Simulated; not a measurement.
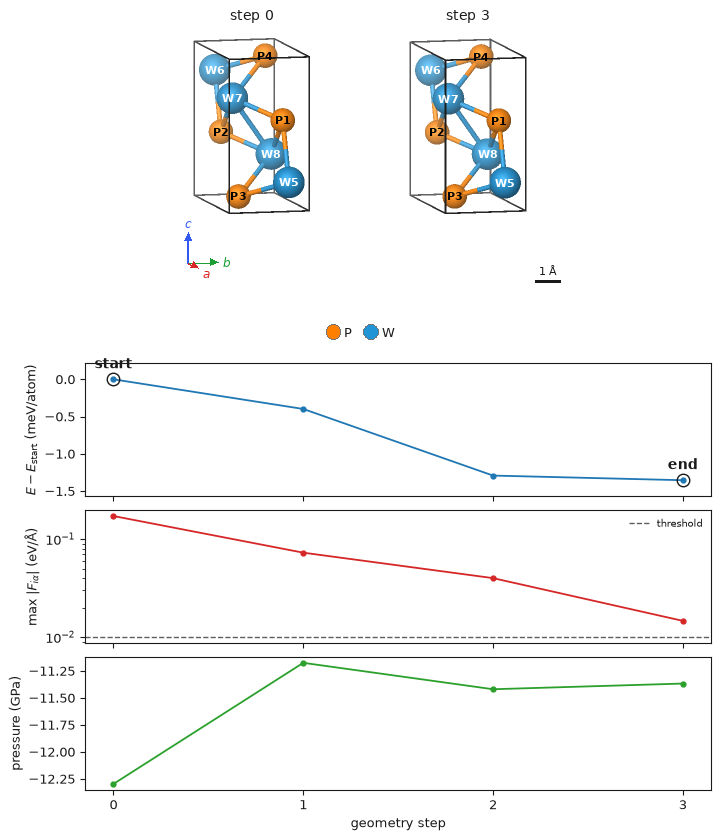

First and last geometry of a relaxation of a crystal of PW (set up in Pnma), with the history of the run. A ball-and-stick model of the cell of the calculation, seen slightly off an axis.

Case: volume × 1.06, shape and atoms relaxed.

Level of theory: DFT r2SCAN, scalar-relativistic, plane waves, PAW.

Input file:
```yaml
crystal:
  lattice:
    - [5.8625780986, 0.0, 0.0]
    - [0.0, 3.3408996565, 0.0]
    - [0.0, 0.0, 6.2964754984]
  atoms:
    - { symbol: P, position: [0.8112348864, 0.75, 0.5689582904] }
    - { symbol: P, position: [0.1887651136, 0.25, 0.4310417096] }
    - { symbol: P, position: [0.6887651136, 0.25, 0.0689582904] }
    - { symbol: P, position: [0.3112348864, 0.75, 0.9310417096] }
    - { symbol: W, position: [-0.0139861737, 0.75, 0.1870343767] }
    - { symbol: W, position: [0.0139861737, 0.25, 0.8129656233] }
    - { symbol: W, position: [0.5139861737, 0.25, 0.6870343767] }
    - { symbol: W, position: [0.4860138263, 0.75, 0.3129656233] }
basis:
  ecutwfc: 500
kpoints:
  mp_grid: { grid: [6, 12, 6] }
hamiltonian:
  xc: r2scan
scf:
  occupations: { method: gaussian, width: 0.1 }
output:
  forces: true
  stress: true
  eigenvalues: true
relax:
  adjacent_minimum: "off"
  f_tol: 0.01
  max_steps: 30
  cell: { stress_tol: 0.1, fix: [volume] }
```

Command:
```bash
dft run input.yaml --threads 2 --pin off --max-ram 5120MiB --backend cpu --events-out ev --progress --plain --runs-dir out
```

Did the run converge, and what did it change?

The run was cut off at its time limit before it had confirmed the relaxation, so the last structure need not be the relaxed one. The largest moves relative to the cell, 0.021 Å, are those of P1, P2, P3 and P4. P2 goes along [2 0 −1]. By element the largest moves are P 0.021 Å, W 0.004 Å. The drawn cell changes at constant volume: a 5.863 → 5.874 Å (+0.2 %), b 3.341 → 3.351 Å (+0.3 %), c 6.296 → 6.266 Å (−0.5 %). Near-neighbour distances that change, for instance: P1–W7 2.526 → 2.512 Å, P1–W8 2.497 → 2.484 Å, W5–W6 2.892 → 2.880 Å, P1–W5 2.614 → 2.623 Å. The space group stays Pnma (No. 62). After 3 geometry steps the energy has fallen by 1.4 meV per atom. The largest force component goes from 0.17 to 0.015 eV/Å. Pressure: −12.30 GPa at the start and −11.37 GPa at the end. The run took 5.4 min on 2 threads of Intel(R) Xeon(R) Processor @ 2.50GHz (Skylake/Cascade Lake), on a shared host, peak memory 1 GiB.

```
step  E − E(0), meV/atom  largest force component, eV/Å  pressure, GPa
   0                0.00                         0.1724         -12.30
   1               -0.40                         0.0728         -11.17
   2               -1.29                         0.0400         -11.42
   3               -1.35                         0.0147         -11.37
```
